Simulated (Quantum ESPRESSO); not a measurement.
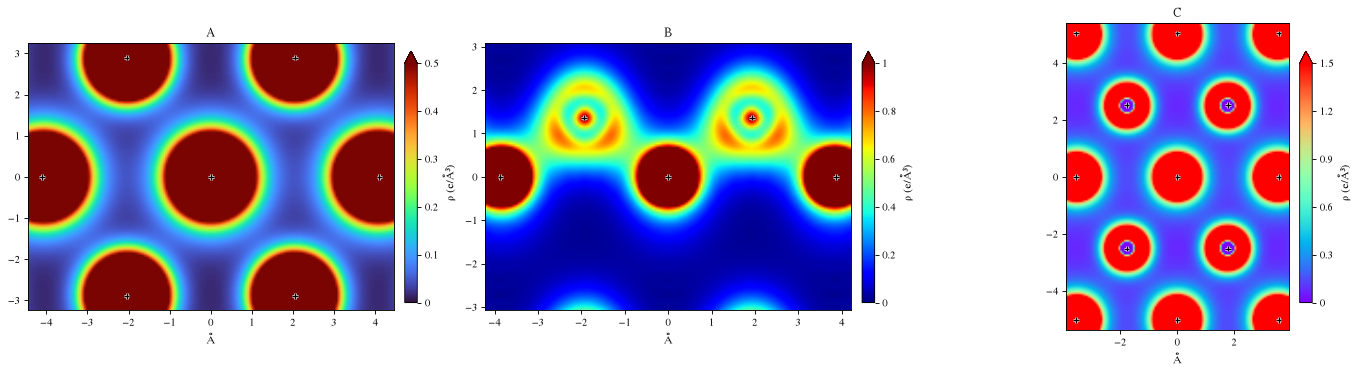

The valence charge density (pseudo) of 3 systems, each on a plane through atoms (crosses mark nuclei in the plane).

Level of theory: Kohn-Sham DFT of a periodic cell, PBE, SSSP 1.3 efficiency PBE (Quantum ESPRESSO).

System 1: RbAu, the (011) plane of the conventional cell. Space group Pm-3m.

System 2: YAu, the (101) plane of the conventional cell. Space group Pm-3m; computed pressure about 3 GPa in this cell.

System 3: AlGaP$_{2}$, the (100) plane of the conventional cell. Space group P-4m2; a structure from a database of computed crystals, not necessarily the ambient phase; computed pressure about 2 GPa in this cell.

Q: Which map belongs to which system?

A: Panel A is system 1, RbAu: the plane holds Au and Rb. Rb–Au (3.55 Å): ρ is about 0.07 e/Å³ halfway. Panel B is system 3, AlGaP$_{2}$: the plane holds Ga and P. Ga–P (2.37 Å): ρ is about 0.54 e/Å³ halfway. Panel C is system 2, YAu: the plane holds Au and Y. Y–Au (3.08 Å): ρ at the midpoint is about 0.2 e/Å³.

Timing: 3 timed runs behind this (PBE single point; inputs of 2 to 4 atoms) took 22 s to 3 min of wall time each, on one thread of Arm Neoverse V1. The hosts were shared, so the times are rough. The version of Quantum ESPRESSO was 7.5.
